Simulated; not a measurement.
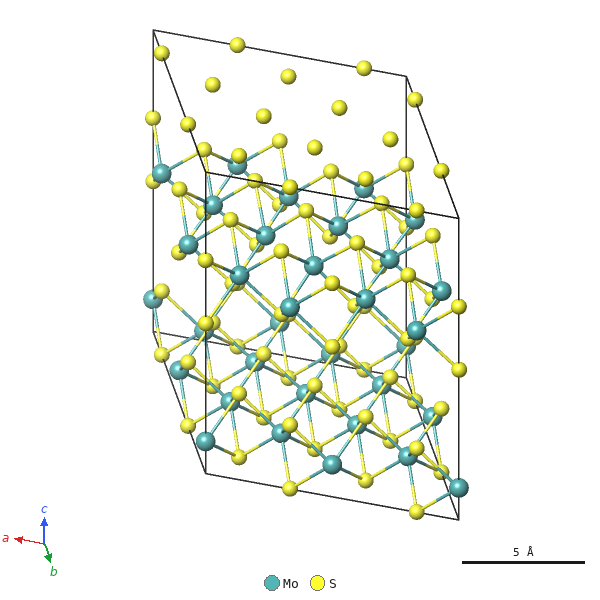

The image is a ball-and-stick drawing of a crystal, viewed from a general direction. Atoms at the boundary of the supercell (the box) are drawn once for each face, edge or corner they touch. The host is MoS₂, in a cell of 72 sites, and the cell carries a charge of -1.

> What kind of defect was put in?

A sulfur vacancy. Around the empty site lie three Mo at about 2.4 Å.

Method used: DFT PBE, scalar-relativistic, plane waves, PAW. It ran with a plane-wave cutoff of 420 eV, Brillouin-zone sampling on a 2×2×2 mesh, Gaussian smearing of 0.01 eV, collinear spins.

> Does the calculation give a net moment?

Yes, a net moment of 0.6 μB per cell in this solution, though bands are partly filled on the k-mesh, so it needn't be a moment of the defect.

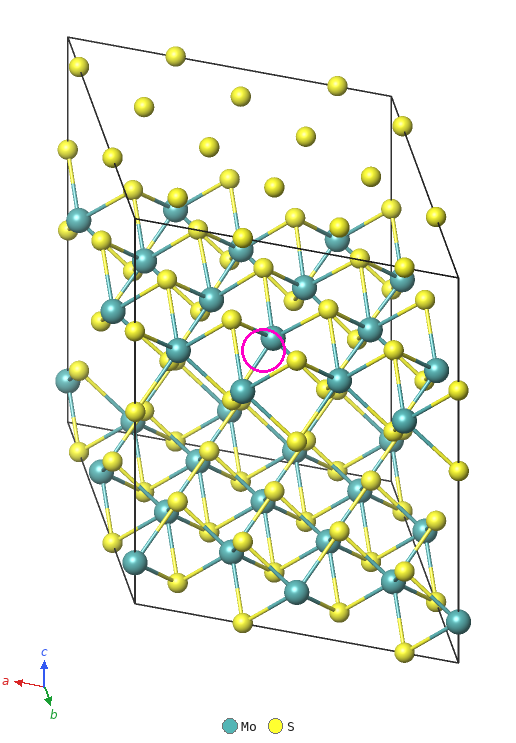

The same cell with a ring at the defect's site.

The atoms were relaxed in the host's cell with DFT PBE, scalar-relativistic, plane waves, PAW.

Run time: the PBE relaxation behind this (71 atoms in its input) took 18 min of wall time on 8 threads of Intel Xeon Platinum 8488C (Sapphire Rapids), with a peak memory of 16 GiB. The machine was shared, and the program was a development build.
